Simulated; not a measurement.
# Single-point calculation of Pt18S35N (part 3 of 3)

The same run, continued: Pt18S35N (defect cell, 54 atoms in the cell); DFT PBE, scalar-relativistic, plane waves, PAW, spin-polarised; cutoff 420 eV, 3×3×1 k-mesh, Gaussian smearing of 0.05 eV, collinear spins. The structure derives from an entry of the Crystallography Open Database.

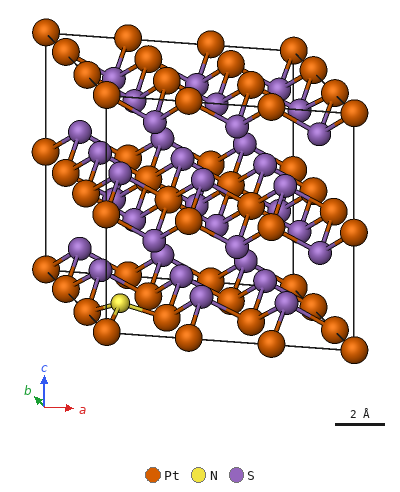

*The input geometry (ball-and-stick view of the cell of the calculation, seen slightly off an axis). An atom can appear more than once, as a periodic image.*

## Summary

```tsv
quantity	value
outcome	converged
electrons treated	539
free energy	−257386.1291 eV
Fermi energy	11.011 eV
gap on the k-point mesh	0.31 eV
net moment of the cell	1.00 μB
integrated absolute moment	1.13 μB
largest force (length of the vector)	0.042 eV/Å
wall time	3.2 min (CPU time 25 min)
peak memory	11 GiB
```

Spin–orbit coupling is left out, which matters for Pt.

Hardware used: 8 threads of Arm Neoverse V2. The host was shared with other jobs. The program was a development build.
